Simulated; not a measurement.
Single-point calculation, with input and output: SnO

The run: single-point calculation of SnO (slab, 16 atoms in the cell). Method and program: DFT r2SCAN, scalar-relativistic, plane waves, PAW, no spin polarisation.

The structure derives from an entry of the Crystallography Open Database. It belongs to a series of runs on one base structure; here: (1 0 1) slab cut from the bulk. Figures and captions count atoms from 1; the log counts them from 0 in places.

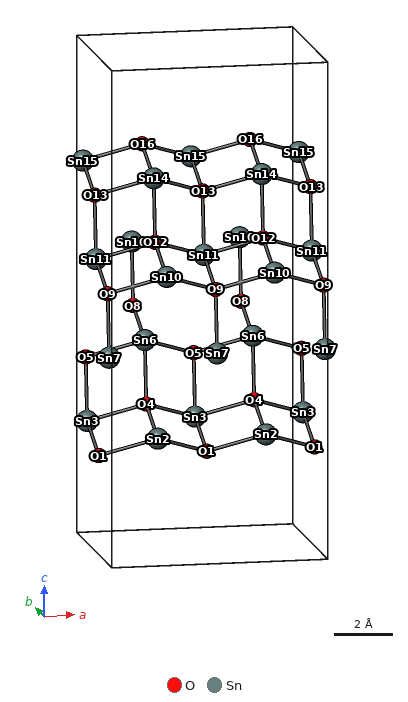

Figure 1. The structure as given in the input (ball-and-stick view of the 2 × 1 repeat of the cell, with the vacuum cut short, seen slightly off an axis; atoms are numbered from 1 in the order of the input). An atom can appear more than once, as a periodic image. Near neighbours in the periodic cell (some may lie outside the picture): O has 3 Sn at 2.22 Å; Sn has 3 O at 2.22 Å; Sn has 4 O at 2.22 Å; O has 4 Sn at 2.22 Å.

The input
```yaml
crystal:
  lattice:
    - [3.8080256424, 0.0, 0.0]
    - [0.0, 6.2327129531, 0.0]
    - [0.0, 0.0, 25.5511909486]
  atoms:
    - { symbol: O, position: [0.0, 0.3732892441, 0.2935283923] }
    - { symbol: Sn, position: [0.5, 0.2276003062, 0.3209556078] }
    - { symbol: Sn, position: [0.0, 0.7056228041, 0.3250930646] }
    - { symbol: O, position: [0.5, 0.5599338661, 0.3525202802] }
    - { symbol: O, position: [0.0, 0.7465784882, 0.4115121681] }
    - { symbol: Sn, position: [0.5, 0.6008895502, 0.4389393837] }
    - { symbol: Sn, position: [0.0, 0.0789120482, 0.4430768405] }
    - { symbol: O, position: [0.5, 0.9332231102, 0.470504056] }
    - { symbol: O, position: [0.0, 0.1198677323, 0.529495944] }
    - { symbol: Sn, position: [0.5, 0.9741787943, 0.5569231595] }
    - { symbol: Sn, position: [0.0, 0.4522012923, 0.5610606163] }
    - { symbol: O, position: [0.5, 0.3065123543, 0.5884878319] }
    - { symbol: O, position: [0.0, 0.4931569764, 0.6474797198] }
    - { symbol: Sn, position: [0.5, 0.3474680384, 0.6749069354] }
    - { symbol: Sn, position: [0.0, 0.8254905363, 0.6790443922] }
    - { symbol: O, position: [0.5, 0.6798015984, 0.7064716077] }
basis:
  ecutwfc: 500
kpoints:
  mp_grid: { grid: [9, 6, 1] }
hamiltonian:
  xc: r2scan
scf:
  occupations: { method: gaussian, width: 0.05 }
output:
  forces: true
  stress: true
  eigenvalues: true
efield:
  axis: 3
  dipole_correction: true
  ramp_width: 0.04
```

Hardware: 2 threads of Intel Xeon (Sapphire Rapids), 192 GiB of memory available, shared host.

Command:
```bash
dft run input.yaml --threads 2 --pin off --max-ram 5120MiB --backend cpu --events-out ev --progress --plain --runs-dir out
```

The program's output
```
Engine: dft, x86_64-unknown-linux-gnu
Pseudopotentials: kind: paw
Pseudopotential: O, paw, valence charge 6, recommended cutoff 500 eV (meta_gga), O.paw
Pseudopotential: Sn, paw, valence charge 14, recommended cutoff 500 eV (meta_gga), Sn.paw
Functional definition: r2SCAN
  parameter k0 = 0.174
  parameter k1 = 0.065
  parameter a1 = 4.9479
  exchange = r2scan_x(k0 = k0, k1 = k1, a1 = a1)
  correlation = r2scan_c
Crystal: 16 atoms, lattice volume = 606.440 Å³
Basis set: ecut = 500 eV, 15371 PW (Γ), exchange–correlation on 120×192×768 points (64 copies of the dense FFT grid, shifted against one another)
Bands: 96, of which v1, the nominal top of the filled ones, is band 80 counted from 1 (79 counted from 0)
Symmetry: 2 space group operations
k-points: 20 of 54 (time reversal used)
Non-local potential: O, projectors of the file, l = 0: 2, l = 1: 2, l = 2: 1
Non-local potential: Sn, projectors of the file, l = 0: 2, l = 1: 2, l = 2: 2, l = 3: 2
PAW form: soft (Blöchl's): semilocal exchange-correlation on the pseudo side does not see the compensation charge
PAW frozen core: O, regenerated for the run's functional (the file was generated under x = pbe(κ = 0.804, μ = 0.2195149727645171), c = pbe(β = 0.06672455060314922))
PAW frozen core: Sn, regenerated for the run's functional (the file was generated under x = pbe(κ = 0.804, μ = 0.2195149727645171), c = pbe(β = 0.06672455060314922))
PAW one-centre angular grid: O, 302 points (default); XC on 160 Gauss nodes
PAW one-centre angular grid: Sn, 590 points (default); XC on 249 of its mesh's 2787 points in the sphere
Initial density: superposition of atomic densities (neutral atoms: chi_scale 0, normalization atom), corrected by the library's trained network
Initial wavefunctions: pseudopotential atomic-orbital guess
Functional: x = r2scan, c = r2scan; τ floored in thin density (d = 2e-4 eV/Å³)
SCF iter   1: F=—  HF=-52856.891173 eV  |F-HF|=—  |Δ(HF+E_count)|=         —  Δρ=5.85e-3  dr2=2.10e-1  dr2_τ=4.30e-1  ethr=1.77e-3  p=0.000 e·Å  D=1.71e-13 V/Å  ΔV_dip=-0.00 eV  dr2_dipole=1.89e-8  V_vac-E_F(+/−)=4.36/4.36 eV  ⟨swp⟩=7.2  Hψ=7695  notcnv=0  defer=24
efield: sawtooth ramp at fractional position 0.9800 (placed from the atoms, in the widest stretch of the axis that holds none; the zero of the levels goes with the place), width 0.0400; the density the first Hamiltonian is built on has a dipole p = 0.000 e·Å; the dipole correction subtracts the counter field D = 1.71e-13 V/Å, which shifts the + side's vacuum level by -0.00 eV against the − side's; the planar-averaged density in the ramp window peaks in size at 1.8e-5 e/Å³
preconditioner: auto → Resta (q_TF=auto, 2.185 Å⁻¹)  ε∞=2.0  [insulator: Δε(μ)=0.680 eV  Ē_g=18.655 eV  σ=0.050 eV  W_gap=1.00  n_scr=118 (ndim 8)  ℏωp=19.1 eV  f_vac=0.500  D(μ)=0.00/eV (n_scr^D=0)  ε∞_Penn≈2.0  vacuum switching on, ρ_ref=2.5e-2 e/Å³]
SCF iter   2: F=—  HF=-52857.196358 eV  |F-HF|=—  |Δ(HF+E_count)|=   3.05e-1  Δρ=3.85e-3  dr2=5.65e-2  dr2_τ=7.78e-3  ethr=1.31e-4  p=-0.000 e·Å  D=-2.83e-5 V/Å  ΔV_dip=0.00 eV  dr2_dipole=6.22e-8  V_vac-E_F(+/−)=4.42/4.42 eV  ⟨swp⟩=2.9  Hψ=3176  notcnv=0  defer=198
SCF iter   3: F=—  HF=-52857.199923 eV  |F-HF|=—  |Δ(HF+E_count)|=   3.56e-3  Δρ=2.14e-3  dr2=3.32e-2  dr2_τ=2.34e-3  ethr=3.53e-5  p=0.000 e·Å  D=2.39e-5 V/Å  ΔV_dip=-0.00 eV  dr2_dipole=5.86e-8  V_vac-E_F(+/−)=4.35/4.35 eV  ⟨swp⟩=2.0  Hψ=2524  notcnv=0  defer=198
SCF iter   4: F=—  HF=-52857.197803 eV  |F-HF|=—  |Δ(HF+E_count)|=   2.12e-3  Δρ=6.69e-4  dr2=4.08e-3  dr2_τ=3.90e-4  ethr=2.07e-5  p=-0.000 e·Å  D=-1.05e-5 V/Å  ΔV_dip=0.00 eV  dr2_dipole=1.00e-8  V_vac-E_F(+/−)=4.41/4.41 eV  ⟨swp⟩=2.1  Hψ=2698  notcnv=0  defer=196
SCF iter   5: F=—  HF=-52857.197531 eV  |F-HF|=—  |Δ(HF+E_count)|=   2.72e-4  Δρ=1.97e-4  dr2=1.70e-4  dr2_τ=2.13e-5  ethr=2.55e-6  p=0.000 e·Å  D=2.62e-7 V/Å  ΔV_dip=-0.00 eV  dr2_dipole=6.51e-11  V_vac-E_F(+/−)=4.39/4.39 eV  ⟨swp⟩=2.0  Hψ=2396  notcnv=0  defer=196
SCF iter   6: F=—  HF=-52857.197550 eV  |F-HF|=—  |Δ(HF+E_count)|=   1.97e-5  Δρ=6.00e-5  dr2=1.78e-5  dr2_τ=1.61e-6  ethr=1.06e-7  p=-0.000 e·Å  D=-2.24e-6 V/Å  ΔV_dip=0.00 eV  dr2_dipole=5.40e-10  V_vac-E_F(+/−)=4.39/4.39 eV  ⟨swp⟩=2.4  Hψ=2429  notcnv=0  defer=196
SCF iter   7: F=—  HF=-52857.197787 eV  |F-HF|=—  |Δ(HF+E_count)|=   2.37e-4  Δρ=2.50e-5  dr2=4.30e-6  dr2_τ=3.94e-7  ethr=1.11e-8  p=0.000 e·Å  D=5.10e-6 V/Å  ΔV_dip=-0.00 eV  dr2_dipole=2.88e-9  V_vac-E_F(+/−)=4.38/4.38 eV  ⟨swp⟩=2.4  Hψ=3102  notcnv=0  defer=196
SCF iter   8: F=—  HF=-52857.197787 eV  |F-HF|=—  |Δ(HF+E_count)|=   3.56e-7  Δρ=7.99e-6  dr2=3.80e-7  dr2_τ=4.48e-8  ethr=2.68e-9  p=-0.000 e·Å  D=-3.31e-6 V/Å  ΔV_dip=0.00 eV  dr2_dipole=1.07e-9  V_vac-E_F(+/−)=4.38/4.38 eV  ⟨swp⟩=2.0  Hψ=2499  notcnv=0  defer=196
SCF iter   9: F=-52857.197788 eV  HF=-52857.197788 eV  |F-HF|=2.11e-8  |Δ(HF+E_count)|=   4.53e-8  Δρ=2.38e-6  dr2=3.07e-8  dr2_τ=1.56e-9  ethr=6.25e-11  p=0.000 e·Å  D=2.03e-6 V/Å  ΔV_dip=-0.00 eV  dr2_dipole=4.02e-10  V_vac-E_F(+/−)=4.38/4.38 eV  ⟨swp⟩=16.4  Hψ=10003  notcnv=0
SCF 1 converged in 9 iterations: F = -52857.197788 eV  dr2 = 3.07e-8
  greatest PAW one-centre occupation: 0.994 electrons in one spin orbital (limit 2), on the Sn atom at site 13 (counted from 0), in its partial waves of l = 2
SCF converged after 9 iterations
Free energy (F): -52857.197788 eV
Harris-Foulkes:  -52857.197788 eV  (|F-HF|=2.11e-8)
Internal energy: -52857.197788 eV  (E = F + TS)
E sigma→0 (E₀):  -52857.197788 eV
Fermi energy:    2.285791 eV
Dipole field:    D = -0.000013 V/Å  (p = -0.000045 e·Å, saw-weighted, corrected)
Work function:   Φ+ = 4.3832 eV   Φ− = 4.3829 eV
Levels:          The Fermi level and band energies are counted from a zero that moves with the ramp; work functions are not
--- Per-component energies (eV) ---
  E_band       = -2076.820097
  E_kinetic    = 2894.314783
  E_local      = -130718.628651  (includes V_loc(G=0)·N_el)
  E_nonlocal   = 119.012054
  E_hartree    = 65200.742685
  E_xc         = -3582.831017
  E_vxc        = -1676.549876  (∫ρ·V_xc dr)
  E_paw        = -34552.801141  (= ΣΔE_a)
  E_vpaw       = -3203.132415  (= ΣTr[D̂ρ^β])
  E_aug_tail   = 0.007955  (compensation charges beyond the density's cutoff)
  E_vtau       = 106.675888  (kinetic-family band-sum trace: ∫τ·v_τ [+ j·A + Jᵃ·Aᵃ] dr)
  E_efield     = 0.000000  (sawtooth field / dipole correction)
  E_vefield    = 0.000000  (∫n·V_field dr)
  E_ewald      = 47777.358512
  E_core_change = 5.627031  (= ΣΔE_core)
  E_smearing   = -0.000000  (= −TS)
  E_closure    = -0.000000  (closes the sum)
  Σ components = -52857.197788   (vs F -52857.197788, Δ=0.00e0)
--- Forces (eV/Å), atoms counted from 1 ---
  atom   1  O      0.00000000    -0.28442631     0.57995563
  atom   2  Sn    -0.00000000     1.32767150    -0.26346476
  atom   3  Sn    -0.00000000    -0.73643104    -0.73567453
  atom   4  O      0.00000000    -0.26327291     0.46537337
  atom   5  O     -0.00000000     0.09512800     0.30961895
  atom   6  Sn    -0.00000000    -0.06716576    -0.24167366
  atom   7  Sn     0.00000000    -0.18351652    -0.05683043
  atom   8  O      0.00000000     0.10982836     0.14497311
  atom   9  O     -0.00000000    -0.10982956    -0.14494991
  atom  10  Sn    -0.00000000     0.18351618     0.05680366
  atom  11  Sn     0.00000000     0.06716376     0.24164474
  atom  12  O      0.00000000    -0.09512757    -0.30959925
  atom  13  O     -0.00000000     0.26328035    -0.46534641
  atom  14  Sn     0.00000000     0.73642818     0.73565243
  atom  15  Sn     0.00000000    -1.32767231     0.26345669
  atom  16  O     -0.00000000     0.28442120    -0.57995447
  max |Σ_I F_I| component: 1.48e-5 eV/Å
--- Stress (GPa, compression-positive) ---
       -1.920264       0.000000      -0.000000
        0.000000      -1.239759      -0.114226
       -0.000000      -0.114226      -0.353810
  P = ⅓ Tr σ = -1.1713 GPa (-11.713 kbar)
--- Band table (eV; the first three rows and the last of 20) ---
  k-point 0: bands = ["-20.9878", "-20.8628", "-20.7315", "-20.6186", "-20.5299", "-20.4813", "-20.4812", "-20.4627", "-20.4492", "-20.4142", "-20.4116", "-20.4033", "-20.3996", "-20.3851", "-20.3768", "-20.3601", "-20.2963", "-20.2851", "-20.2734", "-20.2613", "-20.2503", "-20.2467", "-20.2226", "-20.2167", "-20.2164", "-20.2160", "-20.1593", "-20.1585", "-20.1171", "-20.1170", "-20.0160", "-20.0140", "-19.9301", "-19.9056", "-19.8614", "-19.8611", "-19.8163", "-19.8163", "-19.7877", "-19.7848", "-19.2686", "-18.7825", "-18.2919", "-17.7612", "-17.2582", "-16.9717", "-16.3519", "-16.3472", "-6.4865", "-6.3576", "-5.8239", "-5.6194", "-4.8976", "-4.7033", "-4.5038", "-4.4948", "-4.4471", "-4.0569", "-4.0259", "-3.8504", "-3.7786", "-3.5327", "-3.2461", "-2.9839", "-2.7215", "-2.4072", "-2.1472", "-1.9292", "-1.9271", "-1.5326", "-1.3406", "-1.2840", "-0.9656", "-0.6904", "-0.6823", "-0.2810", "0.3368", "1.1407", "1.7751", "1.9588", "3.4302", "3.5181", "4.4066", "4.7179", "4.7464", "5.2242", "5.8184", "5.8332", "6.4117", "6.6914", "6.7608", "6.7966", "6.8877", "7.1304", "7.2389", "7.2993"]
  k-point 1: bands = ["-20.9863", "-20.8615", "-20.7286", "-20.6174", "-20.5289", "-20.4811", "-20.4804", "-20.4605", "-20.4469", "-20.4156", "-20.4116", "-20.4029", "-20.3998", "-20.3839", "-20.3755", "-20.3614", "-20.2960", "-20.2853", "-20.2751", "-20.2637", "-20.2514", "-20.2501", "-20.2240", "-20.2167", "-20.2164", "-20.2158", "-20.1590", "-20.1582", "-20.1156", "-20.1155", "-20.0180", "-20.0159", "-19.9297", "-19.9058", "-19.8614", "-19.8611", "-19.8180", "-19.8179", "-19.7878", "-19.7848", "-19.2635", "-18.7812", "-18.2944", "-17.7649", "-17.2603", "-16.9721", "-16.3524", "-16.3478", "-6.8182", "-6.2058", "-6.0081", "-5.5208", "-5.0679", "-4.7024", "-4.5556", "-4.4887", "-4.1799", "-4.0211", "-3.9578", "-3.7451", "-3.5358", "-3.3037", "-3.1760", "-2.9869", "-2.6825", "-2.4062", "-2.1581", "-1.9404", "-1.9275", "-1.5579", "-1.3451", "-1.2891", "-0.9276", "-0.6953", "-0.6418", "-0.2093", "0.1064", "0.8676", "1.4684", "1.7787", "3.3671", "3.5467", "4.3055", "4.7239", "4.9786", "5.3878", "5.7013", "5.9172", "6.1304", "6.2530", "6.7035", "6.8689", "6.8970", "6.9846", "7.2534", "7.4420"]
  k-point 2: bands = ["-20.9833", "-20.8588", "-20.7227", "-20.6152", "-20.5271", "-20.4806", "-20.4789", "-20.4559", "-20.4421", "-20.4177", "-20.4124", "-20.4020", "-20.4001", "-20.3818", "-20.3723", "-20.3645", "-20.2945", "-20.2857", "-20.2791", "-20.2687", "-20.2580", "-20.2532", "-20.2264", "-20.2166", "-20.2163", "-20.2157", "-20.1583", "-20.1576", "-20.1125", "-20.1125", "-20.0219", "-20.0197", "-19.9289", "-19.9062", "-19.8614", "-19.8612", "-19.8213", "-19.8213", "-19.7879", "-19.7850", "-19.2533", "-18.7788", "-18.2995", "-17.7722", "-17.2645", "-16.9727", "-16.3533", "-16.3490", "-7.0946", "-6.4837", "-5.9366", "-5.6354", "-5.2152", "-4.6668", "-4.4569", "-4.3411", "-4.1627", "-4.0128", "-3.6027", "-3.5425", "-3.3461", "-3.0807", "-2.9931", "-2.6159", "-2.4041", "-2.3629", "-2.1839", "-1.9467", "-1.9275", "-1.5473", "-1.3540", "-1.2999", "-0.9232", "-0.6796", "-0.5777", "-0.4310", "0.0481", "0.1901", "0.7774", "1.3031", "3.4098", "3.6173", "4.3708", "4.7795", "5.1575", "5.3825", "5.6133", "5.7326", "5.7958", "5.9893", "6.5119", "6.5602", "6.9455", "7.0919", "7.4320", "7.4740"]
  k-point 19: bands = ["-20.9352", "-20.9088", "-20.7787", "-20.7675", "-20.5940", "-20.5925", "-20.4746", "-20.4741", "-20.4416", "-20.4387", "-20.3790", "-20.3749", "-20.3593", "-20.3593", "-20.3517", "-20.3418", "-20.3040", "-20.3029", "-20.2883", "-20.2870", "-20.2667", "-20.2661", "-20.2387", "-20.2380", "-20.2040", "-20.2019", "-20.1963", "-20.1962", "-20.1115", "-20.1114", "-19.9558", "-19.9551", "-19.9208", "-19.9202", "-19.8582", "-19.8582", "-19.8427", "-19.8426", "-19.7635", "-19.7635", "-18.1172", "-17.8778", "-17.7231", "-17.7058", "-17.4964", "-17.4937", "-16.5436", "-16.5435", "-7.1480", "-7.1177", "-6.5904", "-6.4245", "-6.0028", "-5.9967", "-5.5966", "-5.3643", "-4.0903", "-3.9855", "-3.6053", "-3.5817", "-3.4431", "-3.3276", "-2.8006", "-2.5848", "-2.2600", "-2.1410", "-1.8183", "-1.5133", "-1.2543", "-1.0496", "-0.5545", "-0.5259", "-0.3472", "-0.3270", "-0.1065", "-0.0969", "0.0131", "0.1224", "0.5389", "0.5975", "2.6153", "2.8083", "3.6449", "3.9081", "4.5439", "4.6350", "4.9998", "5.2760", "5.5772", "5.6043", "6.8893", "7.1711", "7.3670", "7.4810", "7.4832", "7.5717"]
```

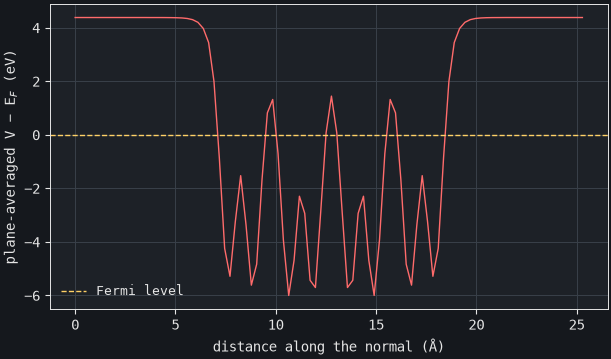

Figure 2. Plane average of the electrostatic potential energy of an electron across the cell, from the Fermi level. The vacuum level lies 4.38 eV above the Fermi level.

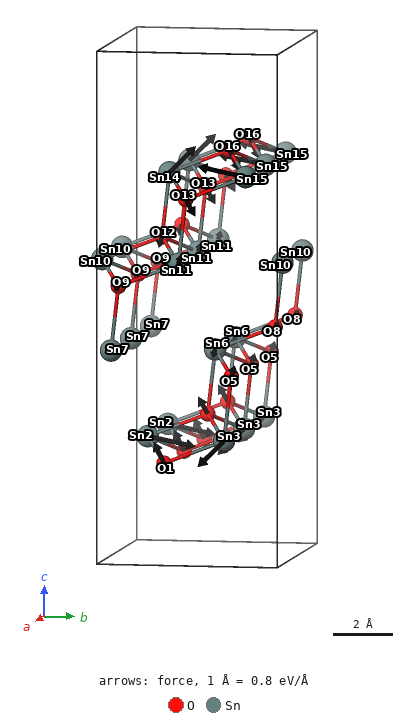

Figure 3. Forces on the atoms as black arrows (ball-and-stick view of the 2 × 1 repeat of the cell, with the vacuum cut short, seen slightly off an axis; atoms are numbered from 1 in the order of the input). The largest act on Sn2, Sn15 (1.35 eV/Å); Sn3, Sn14 (1.04 eV/Å); O1, O16 (0.65 eV/Å); O4, O13 (0.53 eV/Å). The geometry is not a stationary point of this energy.

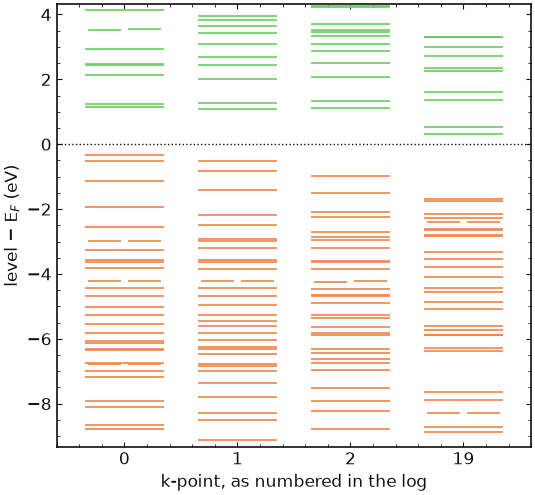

Figure 4. Kohn–Sham levels near the Fermi level (dotted) at the few k-points that the log prints; levels within 0.02 eV of each other stand side by side. Among these points the highest filled and lowest empty levels are 0.66 eV apart, which is the gap on the mesh.

Results in brief

| quantity | value |
| --- | --- |
| outcome | converged |
| electrons treated | 160 |
| free energy | −52857.1978 eV |
| vacuum level above the Fermi level, top face | 4.38 eV |
| vacuum level above the Fermi level, bottom face | 4.38 eV |
| Fermi energy | 2.286 eV |
| gap on the k-point mesh | 0.66 eV |
| vacuum level above the Fermi level (upper face) | 4.38 eV |
| largest force (length of the vector) | 1.354 eV/Å |
| wall time | 2.2 min (CPU time 4.2 min) |
| peak memory | 2.6 GiB |
